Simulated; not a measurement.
# Si18Ge19 (cell with a defect): what the fields show

```
Si Ge
1.0
     5.91445    3.41471   -6.50999
     0.00000   -6.82942   -6.50999
    -5.91445    3.41471   -6.50999
Si Ge
18 19
Direct
  0.93205 0.26378 0.93217
  0.93214 0.93147 0.26437
  0.26580 0.26513 0.59852
  0.59831 0.26513 0.26603
  0.26451 0.93135 0.93214
  0.93949 0.59863 0.59930
  0.26579 0.59767 0.26600
  0.59937 0.93884 0.59934
  0.59926 0.59847 0.93978
  0.98918 0.31931 0.32014
  0.98790 0.98715 0.65484
  0.31995 0.31930 0.98935
  0.65106 0.33656 0.65125
  0.31999 0.98853 0.32014
  0.98781 0.65396 0.98812
  0.33734 0.65037 0.65123
  0.65465 0.98715 0.98814
  0.65108 0.65039 0.33762
  0.05615 0.38910 0.05630
  0.05616 0.05547 0.38990
  0.38945 0.38874 0.72506
  0.72487 0.38874 0.38965
  0.38978 0.05549 0.05629
  0.07375 0.72173 0.72265
  0.38942 0.72422 0.38963
  0.72247 0.07310 0.72272
  0.72247 0.72181 0.07416
  0.11541 0.44240 0.44325
  0.11262 0.11191 0.77967
  0.44300 0.44235 0.11566
  0.78039 0.44777 0.78055
  0.44307 0.11472 0.44329
  0.11268 0.77880 0.11269
  0.44855 0.77968 0.78055
  0.77945 0.11202 0.11273
  0.78055 0.77986 0.44843
  0.77028 0.76963 0.77079
```

These are results of an electronic-structure code, DFT PBE, scalar-relativistic, plane waves, PAW, not measurements.

In a PAW calculation such maps are meaningful between the atoms, not at the nuclei.

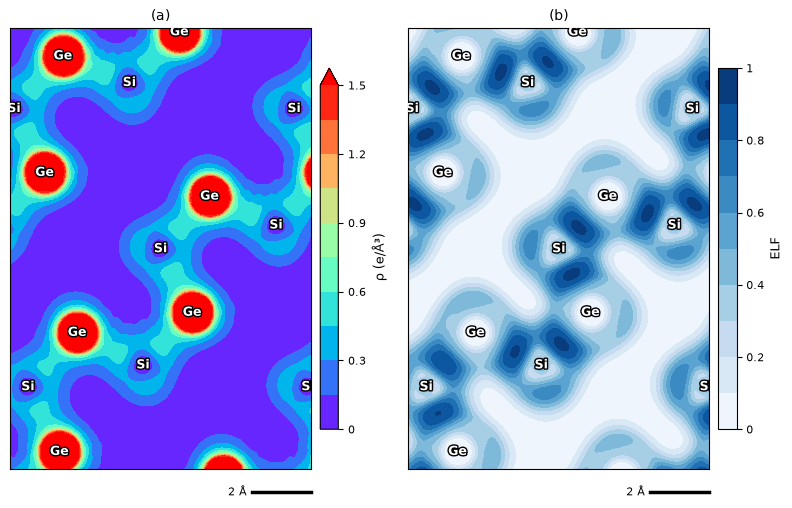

Figure 1. (a) valence electron density; (b) ELF on the (11̄0) plane of the calculation cell.

> What does the map show?

- Atoms in the plane: Si and Ge.
- Si–Ge (2.39 Å): ρ at the midpoint is about 0.55 e/Å³; the ELF peaks at about 0.90 between the atoms, as expected for a covalent bond.
- Si–Ge (2.43 Å): ρ at the midpoint is about 0.52 e/Å³; the ELF peaks at about 0.95 between the atoms: localised, covalent bonding.
- Si–Ge (2.48 Å): ρ at the midpoint is about 0.47 e/Å³; the ELF peaks at about 0.90 between the atoms.
- The density dies away to nearly zero in the voids.

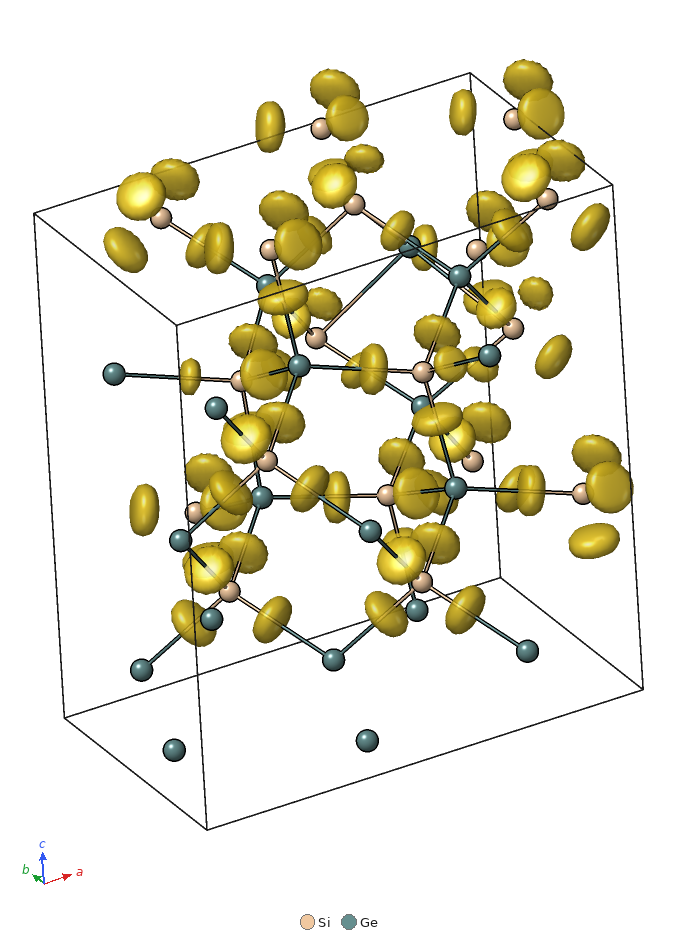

Figure 2. Isosurface of the ELF at 0.85 (yellow), seen slightly off an axis. Core shells and regions of very low density are left out. Sticks mark near contacts.

> Where are the electrons localised?

At this value the surface marks out 72 regions between bonded Ge–Si atoms (shared pairs), counted in one cell of 37 atoms. Regions shared between cells count once.

The PBE relaxation behind this (37 atoms in its input) needed 6 min on 4 threads of Arm Neoverse V2, with a peak memory of 3 GiB. The command was `dft run input.yaml --threads 4 --pin off --max-ram 10240MiB --backend cpu --events-out ev --progress --plain --runs-dir out`. The host was shared, so the time is rough. The program was a development build.
